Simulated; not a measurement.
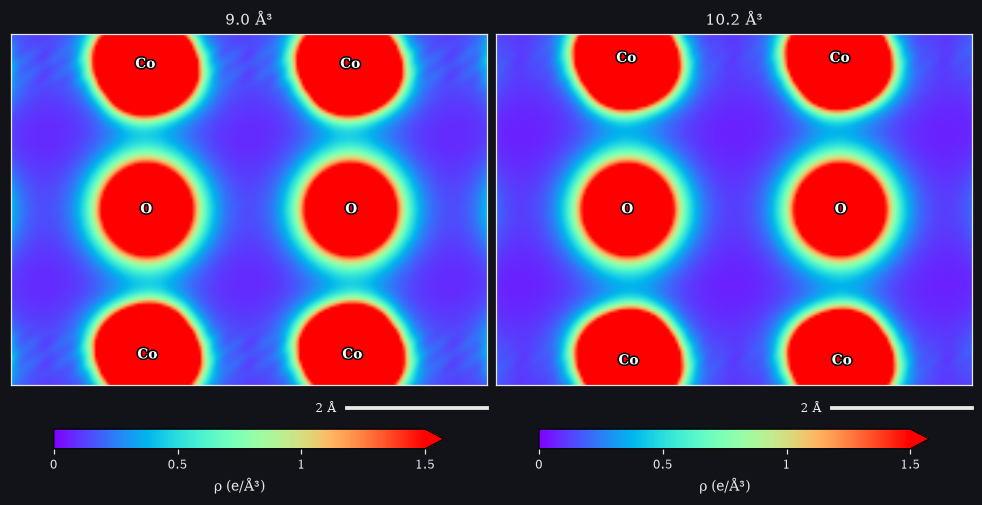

CoO. The valence electron density of cells scaled evenly to different volumes (given per atom above each panel), on the (011̄) plane of each (indices in the axes of the cell below), at one length scale and on one colour scale.

A structure from a database of computed crystals, not necessarily the ambient phase; spin-polarised.

These are results of Kohn-Sham DFT of a periodic cell, r2SCAN, built-in PAW, not measurements.

In a PAW calculation such maps are meaningful between the atoms, not at the nuclei.

The largest cell:

```
CELL_PARAMETERS angstrom
1.53500 0.88623 2.48778
-1.53500 0.88623 2.48778
0.00000 -1.77246 2.48778
ATOMIC_POSITIONS crystal
Co 0.00000 0.00000 0.00000
O 0.50000 0.50000 0.50000
```

| volume (Å³/atom) | Co–O contact in the plane (Å) | ρ at its midpoint (e/Å³) | pressure (GPa) | largest moment (μB) | 
| --- | --- | --- | --- | --- |
| 9.00 | 2.080 | 0.460 | 14.6 | 2.58 | 
| 9.58 | 2.124 | ? | ? | ? | 
| 10.15 | 2.165 | 0.383 | −9.9 | 2.62 | 

Estimate the missing row, and compare with the calculation.

Answer. Over the known rows ln ρ falls by 2.16 per Å of Co–O distance (the line through the two), which gives 0.418 e/Å³ at 2.124 Å; the calculation gives 0.418 e/Å³. For the pressure, a straight line in volume between the neighbouring rows gives 2.2 GPa; the calculation gives 0.4, lower because pressure rises ever faster on compression. For the largest moment, a straight line in volume between the neighbouring rows gives 2.60 μB; the calculation gives 2.60.

Cost: 3 timed runs behind this (r2SCAN single point; inputs of 2 atoms) took 20 to 25 s of wall time each, on 2 threads of Intel Xeon Platinum 8488C (Sapphire Rapids). Launch command: `dft run input.yaml --threads 2 --pin off --max-ram 5632MiB --backend cpu --events-out ev --progress --plain --runs-dir out`. The hosts were shared, so the times are rough. The program was a development build.
